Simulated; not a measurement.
**HfTe2: single-point calculation**

System: HfTe2 (slab, 6 atoms in the cell).
Method: DFT PBE+D3(BJ), scalar-relativistic, plane waves, PAW, PAW set soft_1, no spin polarisation.

The structure derives from a Materials Project entry. Figures and captions count atoms from 1; the log counts them from 0 in places.

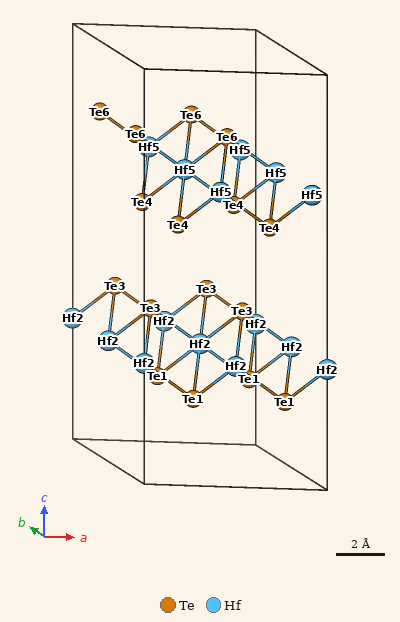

*The structure as given in the input (ball-and-stick view of the 2 × 2 repeat of the cell, with the vacuum cut short, seen slightly off an axis; atoms are numbered from 1 in the order of the input).*

Near neighbours in the crystal (not all of them lie inside the picture): Te has 3 Hf at 2.88 Å; Hf has 6 Te at 2.88 Å.

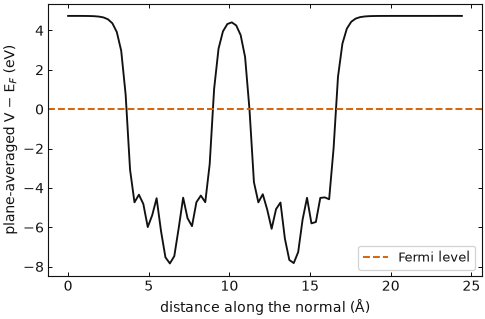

*Plane average of the electrostatic potential energy of an electron across the cell, from the Fermi level.*

The vacuum level lies 4.74 eV above the Fermi level.

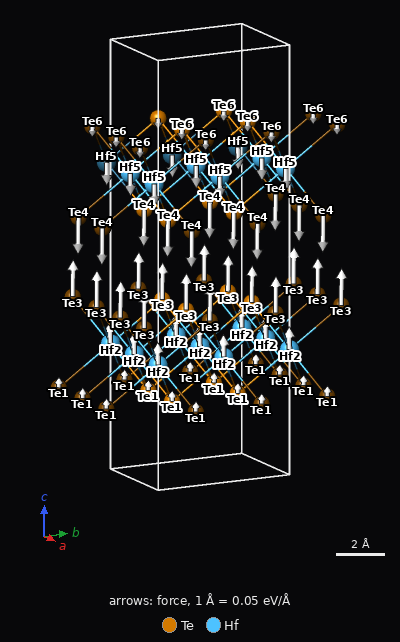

*Forces on the atoms as white arrows (ball-and-stick view of the 2 × 2 repeat of the cell, with the vacuum cut short, seen slightly off an axis; neighbours outside the cell are drawn fainter; atoms are numbered from 1 in the order of the input).*

The largest act on Te3, Te4 (0.08 eV/Å); Hf2, Hf5 (0.05 eV/Å). The geometry is not a stationary point of this energy.

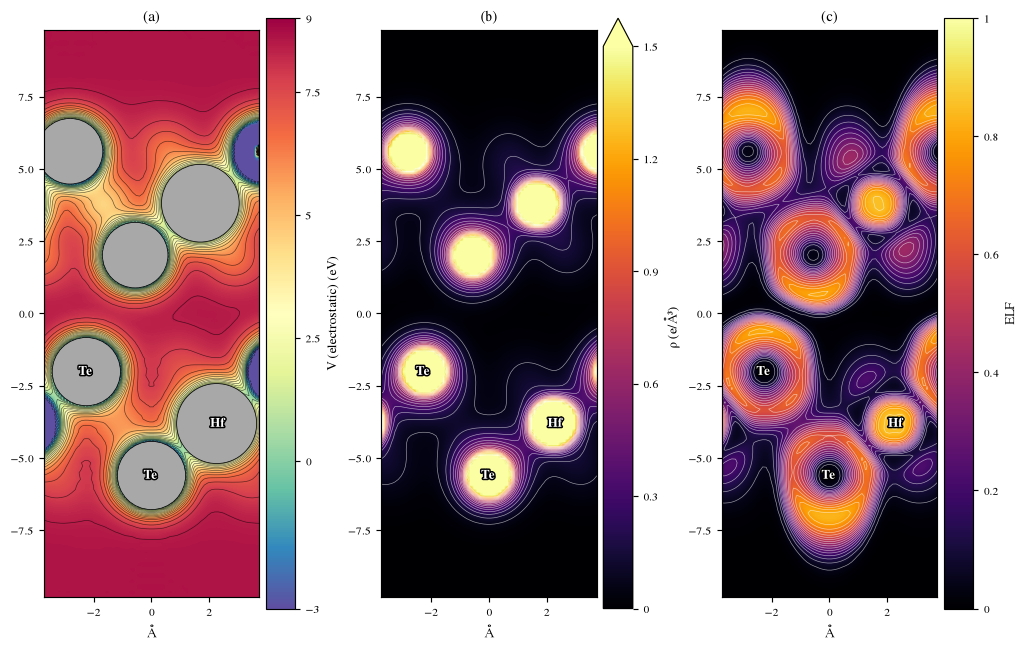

*(a) electrostatic potential (local pseudopotential plus Hartree) felt by an electron; (b) valence pseudo-density; (c) electron localisation function on the (110) plane of the calculation cell, a cut from vacuum to vacuum. Grey discs, where drawn, cover atomic cores.*

Atoms in the plane: Te and Hf. Hf–Te (2.88 Å): the density is about 0.36 e/Å³ at the midpoint; the ELF is about 0.55 at the midpoint (a polar contact without a shared pair, in a metal). The density dies away to nearly zero in the vacuum. The strong features right at Hf lie inside the PAW spheres (semicore, d or f shells) and say nothing about bonding. The fields are those of the smooth PAW valence density.

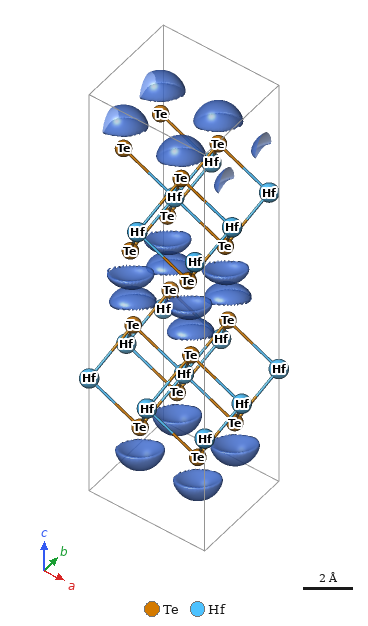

*Isosurface of the ELF at 0.75 (blue), seen at an oblique angle. Core shells and regions of very low density are left out. Sticks mark near contacts.*

Counts are for one cell; the picture repeats the cell along the surface.  Values along the shortest contacts: Hf–Te (2.88 Å): the ELF is about 0.55 at the midpoint; a polar contact without a shared pair, in a metal.

The input that produced these results follows, with the program's output.

**Input file**
```yaml
crystal:
  lattice:
    - [3.9029809583, 0.0, 0.0]
    - [-1.9514904792, 3.3800806604, 0.0]
    - [0.0, 0.0, 24.6851090912]
  atoms:
    - { symbol: Te, position: [0.6666666667, 0.3333333333, 0.1822961358] }
    - { symbol: Hf, position: [0.0, 0.0, 0.2550637816] }
    - { symbol: Te, position: [0.3333333333, 0.6666666667, 0.3278314273] }
    - { symbol: Te, position: [0.5, 1.3333333333, 0.4910877445] }
    - { symbol: Hf, position: [-0.1666666667, 1.0, 0.5638553902] }
    - { symbol: Te, position: [0.1666666667, 1.6666666667, 0.6366230359] }
basis:
  ecutwfc: 420
kpoints:
  mp_grid: { grid: [9, 9, 1] }
hamiltonian:
  xc: pbe
  pseudopotentials: { kind: paw, paw: { folder: soft_1 } }
  dispersion: d3bj
scf:
  occupations: { method: gaussian, width: 0.1 }
output:
  forces: true
  eigenvalues: true
  write_density: true
  write_potential: true
  elf: true
  volumetric_format: npy
efield:
  axis: 3
  dipole_correction: true
  ramp_width: 0.04
```

Launched with:
```bash
dft run input.yaml --threads 2 --pin off --max-ram 6144MiB --backend cpu --events-out ev --progress --plain --runs-dir out
```

**What the program printed**
```
Engine: dft, aarch64-unknown-linux-gnu
Pseudopotentials: kind: paw
Pseudopotential: Te, paw, valence charge 16, recommended cutoff 420 eV (normal), [file]
Pseudopotential: Hf, paw, valence charge 26, recommended cutoff 420 eV (normal), [file]
Functional definition: PBE
  parameter kappa = 0.804
  parameter beta = 0.06672455060314922
  exchange = pbe_x(kappa = kappa, mu = beta*pi^2/3)
  correlation = pbe_c(beta = beta)
Crystal: 6 atoms, lattice volume = 325.656 Å³
Basis set: ecut = 420 eV, 6455 PW (Γ), exchange–correlation on 54×54×360 points (8 copies of the dense FFT grid, shifted against one another)
Bands: 70, of which v1, the nominal top of the filled ones, is band 58 counted from 1 (57 counted from 0)
Symmetry: 1 space group operations
k-points: 41 of 81 (time reversal used)
Non-local potential: Te, projectors of the file, l = 0: 2, l = 1: 2, l = 2: 2, l = 3: 1
Non-local potential: Hf, projectors of the file, l = 0: 3, l = 1: 2, l = 2: 2, l = 3: 3
PAW form: soft (Blöchl's): semilocal exchange-correlation on the pseudo side does not see the compensation charge
PAW one-centre angular grid: Te, 590 points (default); XC on 64 Gauss nodes
PAW one-centre angular grid: Hf, 590 points (default); XC on 64 Gauss nodes
Initial density: superposition of atomic densities (neutral atoms: chi_scale 0, normalization atom)
Initial wavefunctions: pseudopotential atomic-orbital guess
Functional: x = pbe(κ = 0.804, μ = 0.2195149727645171), c = pbe(β = 0.06672455060314922)
iter 1 solved again at ethr=1.83e-3 eV; its pass at ethr=3.10e-3 eV (dr2=2.13e0 eV) is discarded
SCF iter   1: F=—  HF=-59372.082030 eV  |F-HF|=—  |Δ(HF+E_count)|=         —  Δρ=2.14e-2  dr2=2.12e0  ethr=1.83e-3  p=0.000 e·Å  D=1.69e-7 V/Å  ΔV_dip=-0.00 eV  dr2_dipole=7.97e-11  V_vac-E_F(+/−)=5.56/5.56 eV  ⟨swp⟩=1.1  Hψ=14739  notcnv=0
efield: sawtooth ramp at fractional position 0.8895 (placed from the atoms, in the widest stretch of the axis that holds none; the zero of the levels goes with the place), width 0.0400; the density the first Hamiltonian is built on has a dipole p = 0.000 e·Å; the dipole correction subtracts the counter field D = 1.69e-7 V/Å, which shifts the + side's vacuum level by -0.00 eV against the − side's; the planar-averaged density in the ramp window peaks in size at 7.6e-7 e/Å³
preconditioner: auto → LDOS  [metal: Δε(μ)=0.008 eV  Ē_g=11.152 eV  σ=0.100 eV  W_gap=0.04  n_scr=84 (ndim 8)  ℏωp=15.9 eV  f_vac=0.432  D(μ)=1.35/eV (n_scr^D=6)  β→1.0]
SCF iter   2: F=—  HF=-59372.056153 eV  |F-HF|=—  |Δ(HF+E_count)|=   2.59e-2  Δρ=1.52e-2  dr2=1.28e0  ethr=1.83e-3  p=0.000 e·Å  D=2.63e-5 V/Å  ΔV_dip=-0.00 eV  dr2_dipole=1.31e-5  V_vac-E_F(+/−)=4.12/4.12 eV  ⟨swp⟩=4.0  Hψ=8280  notcnv=0  defer=109
SCF iter   3: F=—  HF=-59371.634530 eV  |F-HF|=—  |Δ(HF+E_count)|=   4.22e-1  Δρ=4.67e-3  dr2=9.36e-2  ethr=1.10e-3  p=-0.000 e·Å  D=-2.24e-5 V/Å  ΔV_dip=0.00 eV  dr2_dipole=2.05e-6  V_vac-E_F(+/−)=4.85/4.84 eV  ⟨swp⟩=3.4  Hψ=6238  notcnv=0  defer=154
SCF iter   4: F=—  HF=-59371.594317 eV  |F-HF|=—  |Δ(HF+E_count)|=   4.02e-2  Δρ=1.59e-3  dr2=1.07e-2  ethr=8.07e-5  p=-0.000 e·Å  D=-1.17e-5 V/Å  ΔV_dip=0.00 eV  dr2_dipole=1.02e-7  V_vac-E_F(+/−)=4.80/4.80 eV  ⟨swp⟩=2.0  Hψ=5515  notcnv=0  defer=233
SCF iter   5: F=—  HF=-59371.591557 eV  |F-HF|=—  |Δ(HF+E_count)|=   2.76e-3  Δρ=4.43e-4  dr2=6.64e-4  ethr=9.24e-6  p=-0.000 e·Å  D=-3.46e-6 V/Å  ΔV_dip=0.00 eV  dr2_dipole=6.15e-8  V_vac-E_F(+/−)=4.73/4.73 eV  ⟨swp⟩=2.2  Hψ=4837  notcnv=0  defer=233
SCF iter   6: F=—  HF=-59371.591787 eV  |F-HF|=—  |Δ(HF+E_count)|=   2.30e-4  Δρ=1.33e-4  dr2=3.62e-5  ethr=5.72e-7  p=-0.000 e·Å  D=-4.60e-6 V/Å  ΔV_dip=0.00 eV  dr2_dipole=4.91e-9  V_vac-E_F(+/−)=4.74/4.74 eV  ⟨swp⟩=2.1  Hψ=3639  notcnv=0  defer=233
SCF iter   7: F=—  HF=-59371.591855 eV  |F-HF|=—  |Δ(HF+E_count)|=   6.82e-5  Δρ=3.71e-5  dr2=2.89e-6  ethr=3.12e-8  p=0.000 e·Å  D=2.20e-6 V/Å  ΔV_dip=-0.00 eV  dr2_dipole=1.06e-11  V_vac-E_F(+/−)=4.74/4.74 eV  ⟨swp⟩=2.0  Hψ=4973  notcnv=0  defer=233
SCF iter   8: F=—  HF=-59371.591859 eV  |F-HF|=—  |Δ(HF+E_count)|=   4.18e-6  Δρ=5.92e-6  dr2=2.05e-7  ethr=2.49e-9  p=-0.000 e·Å  D=-2.09e-6 V/Å  ΔV_dip=0.00 eV  dr2_dipole=5.66e-10  V_vac-E_F(+/−)=4.74/4.74 eV  ⟨swp⟩=2.0  Hψ=3961  notcnv=0  defer=233
SCF iter   9: F=-59371.591860 eV  HF=-59371.591860 eV  |F-HF|=2.38e-8  |Δ(HF+E_count)|=   4.32e-8  Δρ=2.24e-6  dr2=1.68e-8  ethr=8.62e-11  p=0.000 e·Å  D=9.58e-7 V/Å  ΔV_dip=-0.00 eV  dr2_dipole=4.08e-10  V_vac-E_F(+/−)=4.74/4.74 eV  ⟨swp⟩=19.0  Hψ=25721  notcnv=0
SCF 1 converged in 9 iterations: F = -59371.591860 eV  dr2 = 1.68e-8
  greatest PAW one-centre occupation: 0.998 electrons in one spin orbital (limit 2), on the Hf atom at site 4 (counted from 0), in its partial waves of l = 0
WARN: The output density's exchange-correlation potential varies sharply where the density is thin. Do not read a vacuum level from v_tot or v_xc, or from such a field of the output density. On a cell that repeats whose density bears no net charge and no dipole along the vacuum's axis use v_es (v_loc + v_h of the components); under efield.dipole_correction with no amplitude use v_es + v_field, which holds any external_charges[].barrier, or the levels of the report's work_function block, which leave it out; under a non-zero efield.amplitude the vacuum is tilted and has no level; on a cell that repeats and bears such a dipole with no correction it is tilted too, and efield.dipole_correction with no amplitude gives each side of its ramp a level where efield: is served; in a cell that repeats whose density bears a net charge (total_charge, or a fill off its count) it is curved and has none; of a slab under crystal.periodic whose density bears no net charge use v_es, which has a level on each side, short of where the two are joined; of another it falls or rises all the way out and has none; of a slab beside external_charges read slab_vacuum_level instead, which it has where they leave it neutral. The grid or the basis barely resolves most such structure, and the values can differ between equally converged runs; as a rule a tighter scf.convergence.dr2_threshold does not remove it. Where the density itself ripples (under the LDA too) a higher basis.ecutwfc lessens it. The files hold the spikes' plane waves up to the density's cutoff. Files: v_tot_of_output_density and the like, and their columns of v_z.tsv (output.write_potential); v_xc_of_output_density and the like, and their columns of v_comp_z.tsv (output.write_potential_components). Measured: with its Gaussian average of σ = 0.25 Å subtracted twice, the exchange-correlation potential is over 0.1 eV at 119 of the grid points where the equally averaged density (valence and model cores) is under 1e-3 e/Å³, and 0.387 eV at the most among them, at an averaged density of 3.8e-8 e/Å³. The input density's (outcome.potential() and, of a run that writes arrays, v_tot and v_xc) is over 0.1 eV, so measured, at 25 points of its own thin density, 0.141 eV at the most. See output.write_potential in the manual, Limitations
SCF converged after 9 iterations
Free energy (F): -59371.591860 eV
Harris-Foulkes:  -59371.591860 eV  (|F-HF|=2.38e-8)
Internal energy: -59371.577177 eV  (E = F + TS)
E sigma→0 (E₀):  -59371.584518 eV
Entropy (-TS):   -0.014682 eV (-2.447 meV/atom)
Fermi energy:    3.883054 eV
Dipole field:    D = 0.000022 V/Å  (p = 0.000040 e·Å, saw-weighted, corrected)
Work function:   Φ+ = 4.7390 eV   Φ− = 4.7395 eV
Levels:          The Fermi level and band energies are counted from a zero that moves with the ramp; work functions are not
--- Per-component energies (eV) ---
  E_band       = -2135.692327
  E_kinetic    = 1500.062232
  E_local      = -96394.848692  (includes V_loc(G=0)·N_el)
  E_nonlocal   = 386.269071
  E_hartree    = 47497.508107
  E_xc         = -1019.686824
  E_vxc        = -913.257424  (∫ρ·V_xc dr)
  E_paw        = -34083.992876  (= ΣΔE_a)
  E_vpaw       = -1708.950592  (= ΣTr[D̂ρ^β])
  E_aug_tail   = 0.000523  (compensation charges beyond the density's cutoff)
  E_efield     = 0.000000  (sawtooth field / dipole correction)
  E_vefield    = 0.000000  (∫n·V_field dr)
  E_ewald      = 22745.182928
  E_disp       = -2.071646  (pairwise vdW)
  E_smearing   = -0.014682  (= −TS)
  E_closure    = -0.000000  (closes the sum)
  Σ components = -59371.591860   (vs F -59371.591860, Δ=0.00e0)
--- Forces (eV/Å), atoms counted from 1 ---
  atom   1  Te    -0.00036716     0.00082037     0.02396204
  atom   2  Hf    -0.00239693    -0.00005564     0.05018701
  atom   3  Te    -0.00736457     0.00309094     0.07967957
  atom   4  Te     0.00736449    -0.00309069    -0.07969684
  atom   5  Hf     0.00239686     0.00005514    -0.05018753
  atom   6  Te     0.00036733    -0.00082051    -0.02393720
  max |Σ_I F_I| component: 7.05e-6 eV/Å
--- Band table (eV; the first three rows and the last of 41) ---
  k-point 0: bands = ["-58.9362", "-58.9361", "-32.4607", "-32.4606", "-32.4601", "-32.4601", "-32.4428", "-32.4428", "-32.4427", "-32.4427", "-32.4400", "-32.4399", "-32.4396", "-32.4395", "-32.4298", "-32.4295", "-32.4207", "-32.4207", "-32.4206", "-32.4206", "-32.4092", "-32.4091", "-27.5218", "-27.5217", "-27.5159", "-27.5158", "-27.5150", "-27.5149", "-8.9042", "-8.9040", "-8.8792", "-8.8790", "-8.8790", "-8.8788", "-8.8640", "-8.8639", "-8.8638", "-8.8637", "-8.8594", "-8.8592", "-8.8592", "-8.8590", "-8.1470", "-8.1042", "-7.1654", "-7.0955", "-0.8486", "-0.5541", "1.9923", "1.9975", "1.9995", "2.0034", "2.0630", "2.7151", "4.3931", "4.4119", "4.4194", "4.4365", "4.7553", "4.9187", "4.9201", "4.9207", "4.9212", "5.0296", "7.7820", "8.0724", "8.0789", "8.1167", "8.1200", "8.1617"]
  k-point 1: bands = ["-58.9360", "-58.9359", "-32.4604", "-32.4603", "-32.4598", "-32.4598", "-32.4428", "-32.4428", "-32.4422", "-32.4422", "-32.4402", "-32.4402", "-32.4395", "-32.4395", "-32.4294", "-32.4292", "-32.4209", "-32.4209", "-32.4207", "-32.4207", "-32.4088", "-32.4088", "-27.5256", "-27.5255", "-27.5188", "-27.5188", "-27.5174", "-27.5174", "-8.9024", "-8.9022", "-8.8803", "-8.8801", "-8.8775", "-8.8773", "-8.8653", "-8.8651", "-8.8636", "-8.8634", "-8.8618", "-8.8616", "-8.8591", "-8.8589", "-8.0116", "-7.9690", "-7.1136", "-7.0472", "-0.6890", "-0.4014", "1.3415", "1.5066", "2.0303", "2.0352", "2.5381", "2.9578", "3.1792", "3.2058", "3.8253", "3.8387", "4.7207", "4.8345", "5.3744", "5.4913", "5.4959", "5.6184", "7.4296", "7.4654", "7.9765", "8.0188", "8.1705", "8.4227"]
  k-point 2: bands = ["-58.9354", "-58.9353", "-32.4603", "-32.4603", "-32.4585", "-32.4584", "-32.4430", "-32.4430", "-32.4410", "-32.4410", "-32.4407", "-32.4407", "-32.4392", "-32.4391", "-32.4285", "-32.4283", "-32.4214", "-32.4214", "-32.4206", "-32.4206", "-32.4079", "-32.4079", "-27.5506", "-27.5505", "-27.5228", "-27.5227", "-27.5114", "-27.5114", "-8.8985", "-8.8983", "-8.8834", "-8.8833", "-8.8744", "-8.8742", "-8.8679", "-8.8677", "-8.8646", "-8.8644", "-8.8632", "-8.8630", "-8.8584", "-8.8582", "-7.6412", "-7.5998", "-6.9727", "-6.9167", "-0.2723", "-0.0270", "0.6943", "0.8380", "1.5533", "1.6241", "2.0540", "2.0627", "2.6321", "2.9636", "3.2543", "3.2708", "4.3713", "4.4492", "5.7495", "6.0074", "6.0192", "6.0548", "7.1050", "7.4017", "7.9311", "7.9803", "8.7684", "8.9702"]
  k-point 40: bands = ["-58.9344", "-58.9344", "-32.4605", "-32.4604", "-32.4566", "-32.4565", "-32.4431", "-32.4431", "-32.4411", "-32.4410", "-32.4398", "-32.4397", "-32.4380", "-32.4380", "-32.4271", "-32.4268", "-32.4221", "-32.4221", "-32.4206", "-32.4206", "-32.4063", "-32.4063", "-27.5880", "-27.5879", "-27.5369", "-27.5368", "-27.4988", "-27.4988", "-8.8929", "-8.8927", "-8.8888", "-8.8887", "-8.8762", "-8.8759", "-8.8672", "-8.8670", "-8.8635", "-8.8633", "-8.8622", "-8.8620", "-8.8569", "-8.8567", "-6.8974", "-6.8584", "-6.6599", "-6.6212", "-0.6454", "-0.6188", "0.1985", "0.2971", "1.0174", "1.2418", "1.5737", "1.6475", "2.1343", "2.1838", "2.2023", "2.3499", "4.4956", "4.6113", "6.0407", "6.1792", "6.6429", "6.6451", "7.2918", "7.4990", "8.0346", "8.3599", "8.4327", "8.9389"]
```

**Key numbers**

```json
{"quantity": "outcome", "value": "converged"}
{"quantity": "electrons treated", "value": "116"}
{"quantity": "free energy", "value": "−59371.5919 eV"}
{"quantity": "work function, top face", "value": "4.74 eV"}
{"quantity": "work function, bottom face", "value": "4.74 eV"}
{"quantity": "Fermi energy", "value": "3.883 eV"}
{"quantity": "gap on the k-point mesh", "value": "none (metallic)"}
{"quantity": "work function (upper face)", "value": "4.74 eV"}
{"quantity": "largest force (length of the vector)", "value": "0.080 eV/Å"}
{"quantity": "hardware", "value": "2 threads of Arm Neoverse V1, 24 GiB of memory available, shared host"}
{"quantity": "wall time", "value": "70 s (CPU time 2.3 min)"}
{"quantity": "peak memory", "value": "0.98 GiB"}
```

**Notes**

The program warns: the exchange-correlation potential is rough where the density is thin. Spin–orbit coupling is left out, which matters for Hf.
